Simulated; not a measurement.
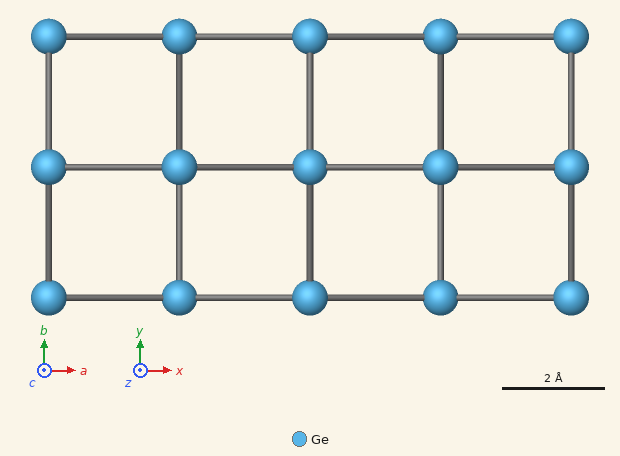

Energy scan for a crystal of Ge (I4_1/amd), in which the cell is strained equally along x and y and separately along z, with the atoms kept at their fractional coordinates. x, y and z are the Cartesian axes of the input. The picture shows the reference cell. Style: ball-and-stick. Shown: the conventional cell (2 times the calculation's cell), repeated 2 × 1 × 3 with one cell outlined, along the c axis. Lengths and directions refer to the drawn axes.

The calculation used DFT PBEsol, scalar-relativistic, plane waves, PAW. Settings: plane-wave cutoff 420 eV; k-point mesh 20 × 20 × 20; occupations gaussian; smearing width 0.15 eV; no spin polarisation. Energies (free energies at the smearing named) are counted from the cell as listed in its source, which wasn't relaxed.

The input:
```yaml
crystal:
  lattice:
    - [-2.574489719, 2.574489719, 1.3974126432]
    - [2.574489719, -2.574489719, 1.3974126432]
    - [2.574489719, 2.574489719, -1.3974126432]
  atoms:
    - { symbol: Ge, position: [0.25, 0.75, 0.5] }
    - { symbol: Ge, position: [0.5, 0.5, 0.0] }
basis:
  ecutwfc: 420
kpoints:
  mp_grid: { grid: [20, 20, 20] }
hamiltonian:
  xc: pbesol
scf:
  occupations: { method: gaussian, width: 0.15 }
output:
  forces: true
  stress: true
  eigenvalues: true
```

Command:
```bash
dft run input.yaml --threads 1 --pin off --max-ram 2560MiB --backend cpu --events-out ev --progress --plain --runs-dir out
```

Question: What energies does the calculation give on a grid with rows −0.050, −0.025, 0.000, 0.025, 0.050 and columns −0.050, −0.025, 0.000, 0.025, 0.050 (strain along x and y; strain along z)?

Answer: Rows: strain along x and y; columns: strain along z; values in meV/atom.

```tsv
	−0.050	−0.025	0.000	0.025	0.050
−0.050	107.0	71.1	48.4	36.4	32.5
−0.025	46.1	20.9	7.6	4.2	8.4
0.000	21.0	4.4	0.0	4.2	15.3
0.025	25.0	15.2	17.5	28.9	46.5
0.050	50.4	47.3	55.5	72.3	95.7
```

In pairs of (strain along x and y; strain along z): the lowest computed point lies at (0.000, 0.000) (0.0 meV/atom), the highest at (−0.050, −0.050) (107.0 meV/atom). The valley is tilted: raising the in-plane strain is made harder by raising the strain along z. Over the ranges scanned the energy rises more along the first axis, the in-plane strain. The pressure runs from −8.6 GPa at (0.050, 0.050) to 15.9 GPa at (−0.050, −0.050).

As a map, interpolated between the computed points (dots):

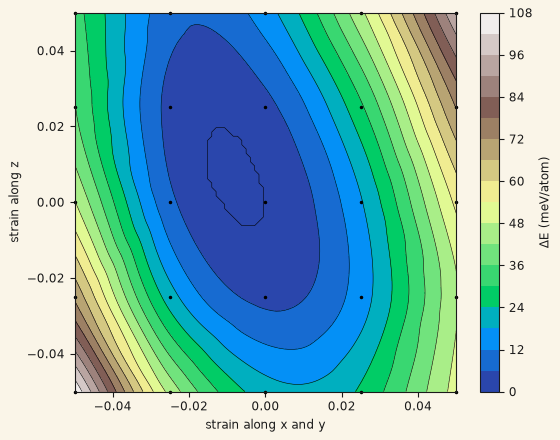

Time and hardware: 25 of the runs behind this (PBEsol single point; inputs of 2 atoms) took 11 to 20 s of wall time each (median 13 s), on one thread of Arm Neoverse V1 or Intel Xeon Platinum 8488C (Sapphire Rapids). The hosts were shared, so the times are rough. The program was a development build.
